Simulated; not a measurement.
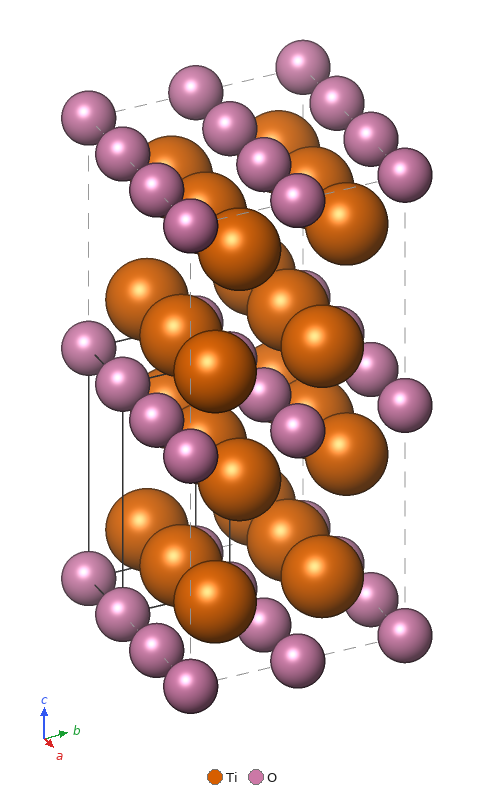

Spheres-only representation of a periodic structure, projected slightly off an axis. Solid lines give the conventional unit cell, repeated here 3×2×2 times. Cell: a = 2.919 Å, b = 2.919 Å, c = 4.713 Å, α = 90.00°, β = 90.00°, γ = 120.00°.

Give a description of the structure.

- The structure is one of Ti$_{2}$O.
- The atoms follow space group P-3m1 (No. 164); the Bravais lattice is primitive hexagonal.
- Counting shared atoms by their share gives 2 Ti, 1 O, or 3 atoms.

The structure was taken from a structure as deposited in the Crystallography Open Database. Earlier steps of the study, as a rule a relaxation of our own, may have changed the cell and positions, so they can lie some per cent off the listed ones. An electronic-structure calculation with the program was run on it.

At this level of theory the run's own cell isn't at rest (compressed, at 9 GPa and force components up to 0.9 eV/Å), so its distances can differ from those at equilibrium, the more so the softer the solid.

Cost: a run of the r2SCAN single point behind this (3 atoms in its input) took 5.2 s of wall time on one thread of Intel Xeon 6975P-C (Granite Rapids), with a peak memory of 0.45 GiB. The host was shared, so the time is rough. The program was a development build.
